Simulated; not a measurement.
System: Al$_{2}$O$_{3}$.

Input

```
crystal:
  lattice:
    - [2.3988000139, 1.3849478338, 4.4627087]
    - [-2.3988000139, 1.3849478338, 4.4627087]
    - [0.0, -2.7698956675, 4.4627087]
  atoms:
    - { symbol: Al, position: [0.69319815, 0.69319815, 0.69319815] }
    - { symbol: Al, position: [0.30680185, 0.30680185, 0.30680185] }
    - { symbol: Al, position: [0.5, 0.5, 0.5] }
    - { symbol: Al, position: [0.0, 0.0, 0.0] }
    - { symbol: O, position: [0.10797252, 0.39603771, 0.72036147] }
    - { symbol: O, position: [0.27963853, 0.89202748, 0.60396229] }
    - { symbol: O, position: [0.60396229, 0.27963853, 0.89202748] }
    - { symbol: O, position: [0.39603771, 0.72036147, 0.10797252] }
    - { symbol: O, position: [0.72036147, 0.10797252, 0.39603771] }
    - { symbol: O, position: [0.89202748, 0.60396229, 0.27963853] }
hamiltonian:
  xc: pbe
  pseudopotentials: { kind: paw }
kpoints:
  mp_grid: { grid: [5, 5, 5] }
scf:
  occupations: { method: fermi_dirac, width: 0.05 }
output:
  forces: true
  stress: true
  eigenvalues: true
  write_density: true
  write_potential: true
  elf: true
  volumetric_format: npy
relax:
  f_tol: 0.01
  max_steps: 40
  cell: { stress_tol: 0.05 }
```

Command:

```sh
dft run input.yaml --threads 4 --pin off --max-ram 11264MiB --backend cpu --events-out ev --progress --plain --runs-dir out
```

Below, planes, directions and counts refer to the conventional cell (a = 4.85 Å, b = 4.85 Å, c = 13.57 Å, α = 90.00°, β = 90.00°, γ = 120.00°).

The fields are those of the run's last geometry, not of the input's.

Space group R-3; a cell that goes back to a database of computed crystals (as listed there, or changed since), not necessarily the ambient phase.

Theory: Kohn-Sham DFT of a periodic cell, PBE, built-in PAW.

Q: What will maps of the valence pseudo-density and electron localisation function show?

A: Al–O (1.85 Å): the density is about 0.67 e/Å³ at the midpoint; the ELF peaks at about 0.85 in the valence shell of O, 0.7 Å from its nucleus, and is about 0.80 at the midpoint.
Al–O (1.94 Å): ρ is about 0.54 e/Å³ halfway; the ELF peaks at about 0.85 in the valence shell of O, 0.7 Å from its nucleus, and is about 0.80 at the midpoint.
Al–O (2.02 Å): ρ at the midpoint is about 0.47 e/Å³; the ELF peaks at about 0.85 in the valence shell of O, 0.7 Å from its nucleus, and is about 0.75 at the midpoint.

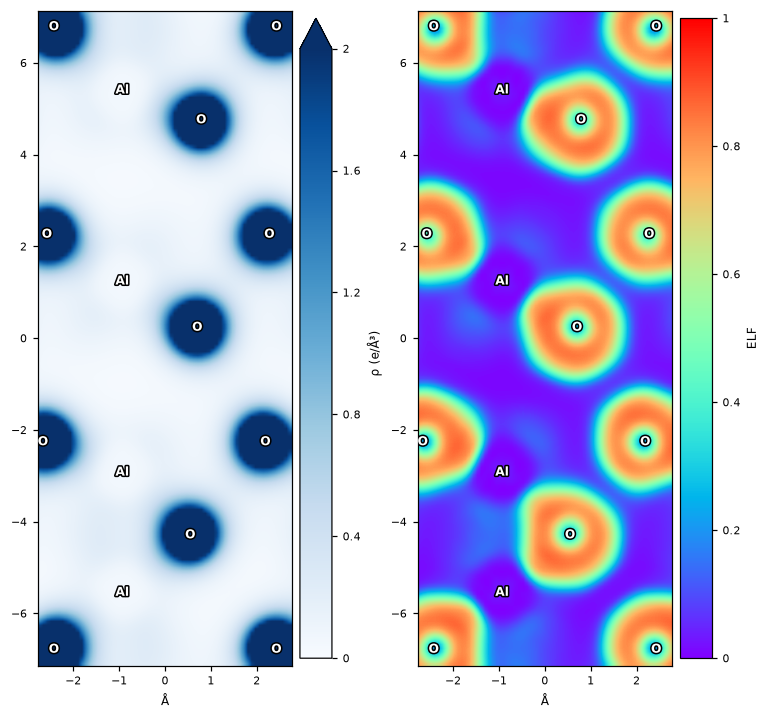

Computed valence pseudo-density and electron localisation function on the (100) plane of the conventional cell, in this order. 

In a PAW calculation such maps are meaningful between the atoms, not at the nuclei.

Run time: a run of the PBE cell relaxation behind this (10 atoms in its input) took 7.2 s of wall time on 4 threads of Intel Xeon Platinum 8488C (Sapphire Rapids), with a peak memory of 0.51 GiB. The host was shared, so the time is rough. The program was a development build.
